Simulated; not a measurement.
# Calculations on Ta

Part 1: A change

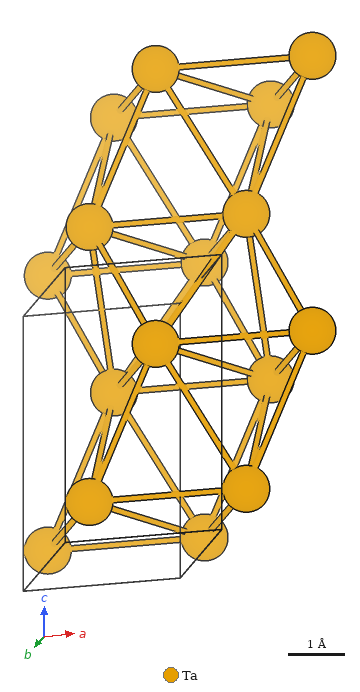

This is a symmetric starting cell of Ta. A ball-and-stick model of the cell of the calculation, repeated 2 × 2 × 2 with one cell outlined, seen from a free direction.

Computed with DFT PBE, scalar-relativistic, plane waves, PAW. (plane-wave cutoff 420 eV; k-point mesh 15 × 15 × 8; occupations gaussian; smearing width 0.1 eV; no spin polarisation)

Now this is done to it. The cell is strained by +0.8 % along c and −0.7 % across it (volume −0.5 %), the atoms keeping their fractional coordinates. No relaxation follows. The starting cell wasn't computed here and needn't be at equilibrium, so the pressure needn't be due to the change alone.

Input file:
```yaml
crystal:
  lattice:
    - [2.880910576, 0.0, 0.0]
    - [-1.440455288, 2.4949417448, 0.0]
    - [0.0, 0.0, 5.2091024115]
  atoms:
    - { symbol: Ta, position: [0.66666667, 0.33333333, 0.75] }
    - { symbol: Ta, position: [0.33333333, 0.66666667, 0.25] }
basis:
  ecutwfc: 420
kpoints:
  mp_grid: { grid: [15, 15, 8] }
hamiltonian:
  xc: pbe
scf:
  occupations: { method: gaussian, width: 0.1 }
output:
  forces: true
  stress: true
  eigenvalues: true
  populations: true
```

Run as
```bash
dft run input.yaml --threads 1 --pin off --max-ram 1331MiB --backend cpu --events-out ev --progress --plain --runs-dir out
```

What is the effect?

Among the bonded contacts that change: Ta–Ta 2.900 → 2.881 Å, Ta–Ta 3.078 → 3.090 Å. The space group stays P6_3/mmc (No. 194). The pressure is 0.3 GPa (not all of it need come from the change, since the unchanged cell can be under pressure at this level too). The principal stresses (compression positive) are −2.6 GPa along c and 1.8 GPa across it. All forces vanish by symmetry.

Part 2: A change

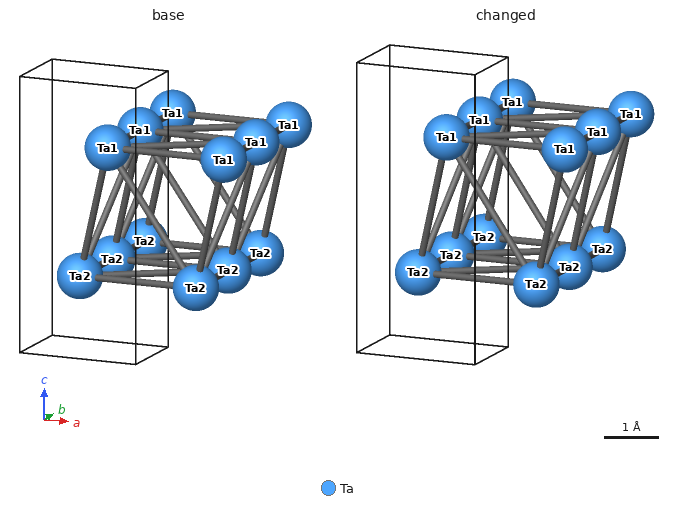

Left: a symmetric starting cell of Ta. Right: the same structure after one change, at the same scale. A ball-and-stick model of the cell of the calculation, repeated 2 × 3 × 1 with one cell outlined, seen slightly off an axis.

All numbers below come from DFT PBE, scalar-relativistic, plane waves, PAW. Settings: plane-wave cutoff 420 eV; k-point mesh 18 × 18 × 8; occupations gaussian; smearing width 0.1 eV; no spin polarisation.

What was changed?

The cell is strained by +5.0 % along c and +2.0 % across it (volume +9.2 %), the atoms keeping their fractional coordinates. No relaxation follows. The starting cell wasn't computed here and needn't be at equilibrium, so the pressure needn't be due to the change alone.

How do the computed properties respond?

The pressure is −14.2 GPa (not all of it need come from the change, since the unchanged cell can be under pressure at this level too). The principal stresses (compression positive) are −16.8 GPa along c and −12.8 GPa across it. All forces vanish by symmetry. Among the bonded contacts that change: Ta–Ta 3.078 → 3.205 Å, Ta–Ta 2.900 → 2.958 Å. The space group stays P6_3/mmc (No. 194).

Part 3: Distortion

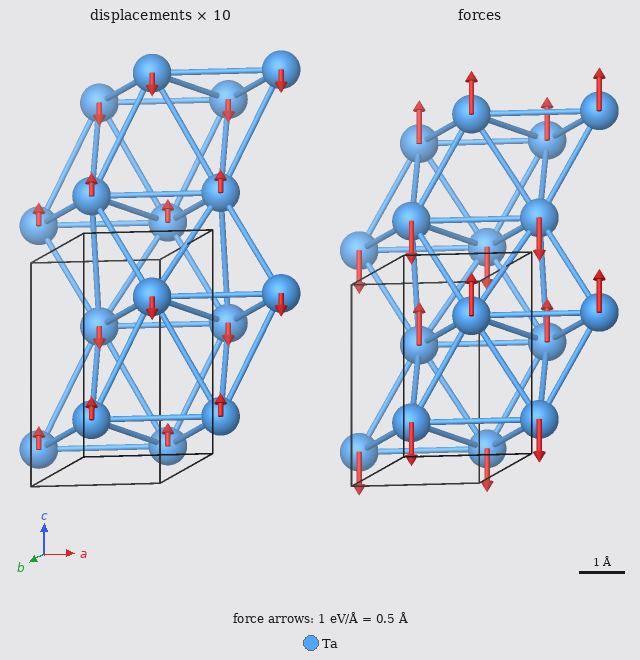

Left: a symmetric starting cell of Ta, with red arrows for the displacements applied to it (without the part that the change of the cell carries along). Right: the displaced structure with the computed forces. Besides, the cell is strained by −9.9 % along c and −0.9 % across it (volume −11.5 %). The picture is a ball-and-stick view of the cell of the calculation, repeated 2 × 2 × 2 with one cell outlined, seen from a free direction.

These are results of an electronic-structure code, DFT PBE, scalar-relativistic, plane waves, PAW, not measurements. Set-up: plane-wave cutoff 420 eV; k-point mesh 15 × 15 × 8; occupations gaussian; smearing width 0.1 eV; no spin polarisation.

**Where do the forces point?**

Atoms are displaced by 0.05 Å relative to the cell. No relaxation follows. The starting cell wasn't computed here and needn't be at equilibrium, so the pressure needn't be due to the change alone. The pressure is 28.8 GPa (not all of it need come from the change, since the unchanged cell can be under pressure at this level too). The principal stresses (compression positive) are 36.8 GPa along c and 24.7 GPa across it. The largest forces, 2 eV/Å, act on 2 Ta atoms of the calculation's cell. The forces point straight back along the displacements (cosine −1.00). Near-neighbour distances before and after: Ta–Ta 3.078 → 2.771 to 2.947 Å, Ta–Ta 2.900 → 2.874 Å. The space group (tolerance 0.01 Å) goes from P6_3/mmc (No. 194) to P-3m1 (No. 164).

Part 4: Distortion

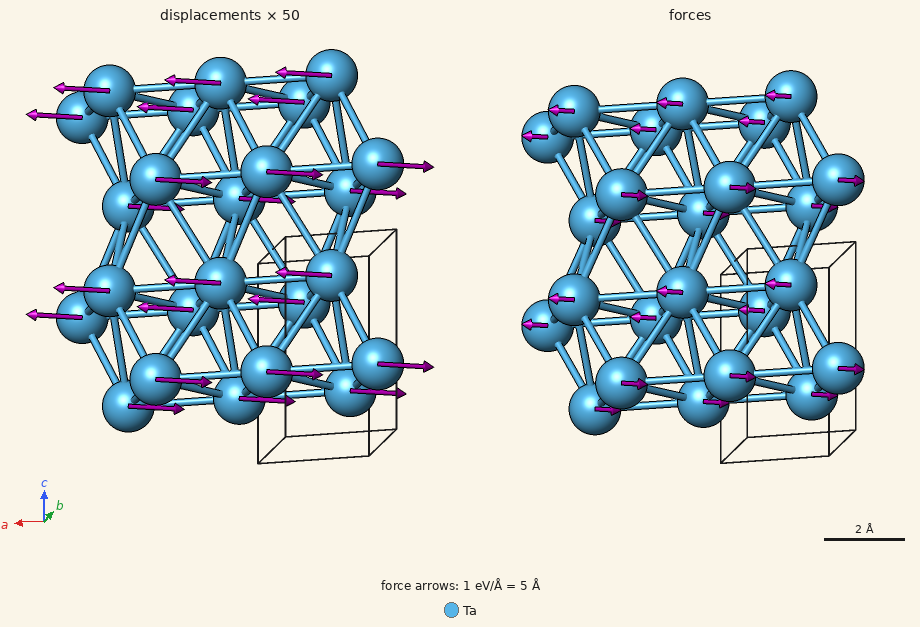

Left: a symmetric starting cell of Ta, with purple arrows for the displacements applied to it (without the part that the change of the cell carries along). Right: the displaced structure with the computed forces. Besides, the cell is strained by −2.2 % along [2 1 0], −3.3 % along b, −5.8 % along c (volume −10.9 %). Style: ball-and-stick. Shown: the cell of the calculation, repeated 3 × 2 × 2 with one cell outlined, from a free direction.

These are results of DFT PBE, scalar-relativistic, plane waves, PAW, not measurements. (plane-wave cutoff 420 eV; k-point mesh 16 × 16 × 8; occupations gaussian; smearing width 0.1 eV; no spin polarisation)

Question: Describe the distortion and the response.

Answer: Atoms are displaced by 0.03 Å relative to the cell. No relaxation follows. The starting cell wasn't computed here and needn't be at equilibrium, so the pressure needn't be due to the change alone. The pressure is 25.6 GPa (not all of it need come from the change, since the unchanged cell can be under pressure at this level too). The principal stresses (compression positive) are 28.0 GPa along c, 25.7 GPa along [2 1 0], 23.0 GPa along b. The largest forces, 0.14 eV/Å, act on 2 Ta atoms of the calculation's cell. Among the bonded contacts that change: Ta–Ta 3.078 → 2.901 to 2.943 Å, Ta–Ta 2.900 → 2.804 to 2.828 Å. The space group (tolerance 0.01 Å) goes from P6_3/mmc (No. 194) to Cmcm (No. 63). The forces point along the displacements (cosine 1.00).

Cost: 4 timed runs behind this (PBE single point; inputs of 2 atoms) took 4.4 to 15 s of wall time each, on one thread (processor not recorded). The program was a development build.
